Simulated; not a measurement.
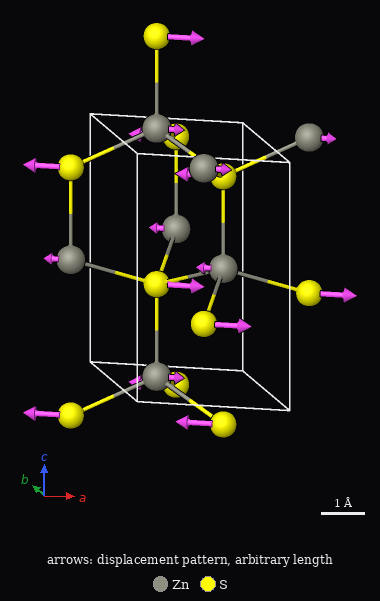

Normal modes of a crystal of ZnS relaxed at 7 GPa, space group P6₃mc (No. 186), at the zone centre. The optical levels lie at 61 (×2), 214, 329 (×3), 338 (×2), 386 cm⁻¹. One mode is drawn. Displacements are drawn as pink arrows; their common scale and sign are arbitrary. The picture is a ball-and-stick view of the cell of the calculation, seen slightly off an axis.

The calculation used an electronic-structure code, DFT LDA, scalar-relativistic, plane waves, PAW. Set-up: plane-wave cutoff 420 eV; k-point mesh 12 × 12 × 6; occupations fixed; target pressure 7 GPa; no spin polarisation.

Frequencies are those without the non-analytic (LO–TO) term.

To which level does it belong?

Answer. The level at 338 cm⁻¹. This is the E₂ mode (doubly degenerate; one member of the set is drawn), optical level 4 of 5, counted from below (close levels taken together), Raman-active by symmetry. All motion is along a; atoms of one kind move against one another, with no net shift of any sublattice; it stretches short S–Zn bonds (2.24 Å); the kinetic energy is shared as S 72 %, Zn 28 %.

The LDA phonon run behind this took 15 min of wall time on one thread of Intel Xeon at 2.5 GHz (Skylake/Cascade Lake), with a peak memory of 1.7 GiB. Launch command: `dft run input.yaml --threads 1 --pin off --max-ram 3072MiB --backend cpu --events-out ev --progress --plain --runs-dir out`. The host was shared with other jobs. The program was a development build.
